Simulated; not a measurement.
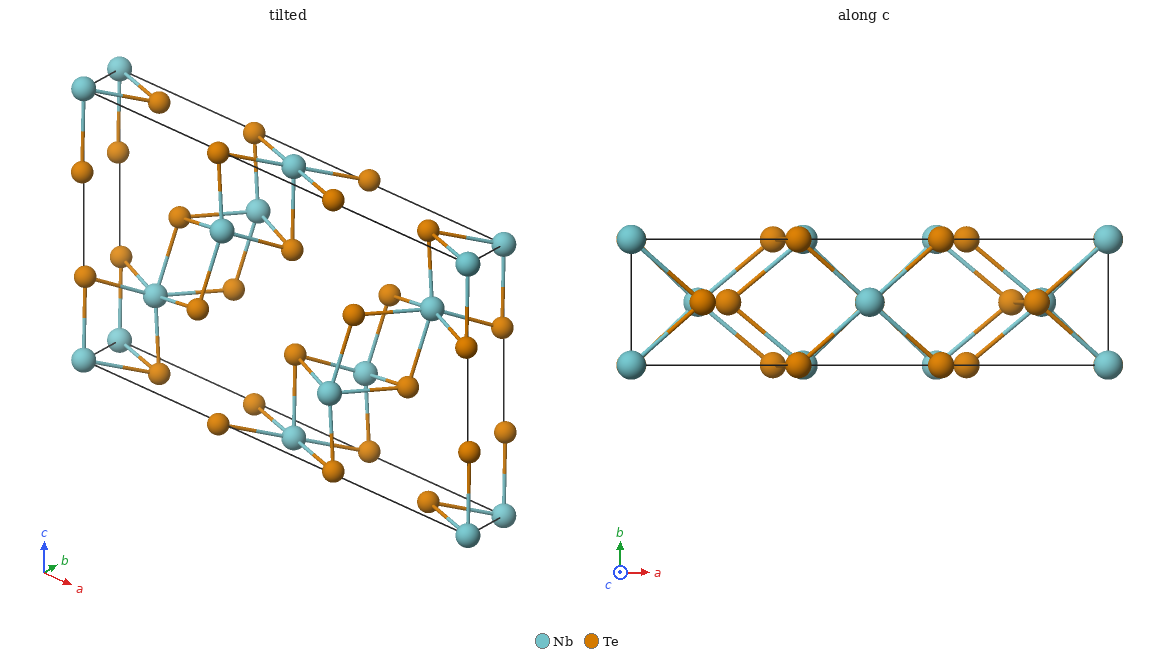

The figure gives a ball-and-stick picture of the atoms, viewed slightly off an axis and along the c axis. Atoms at the boundary of the conventional unit cell (the box) are drawn once for each face, edge or corner they touch.

A stick is drawn for Nb–Te up to 3.47 Å (cut-off distances).

**Read off the composition.**

NbTe2. The cell holds 6 Nb, 12 Te, counting shared atoms by their share.

**Lattice type?**

Base-centred monoclinic.

**What are the neighbours of Te?**

Each Te has three Nb in a trigonal pyramidal arrangement.

**Describe the bonded network.**

The bonds build NbTe2 layers parallel to (20-1).

It goes back to a structure as deposited in the Crystallography Open Database. Earlier steps of the study may have refined or changed the cell and positions. It was run through an electronic-structure code as a DFT input.

Run time: the PBE single point behind this (9 atoms in its input) took 8.4 s of wall time on one thread of AMD EPYC 9R45 (Zen 5), with a peak memory of 0.74 GiB. The host was shared, so the time is rough. The program was a development build.
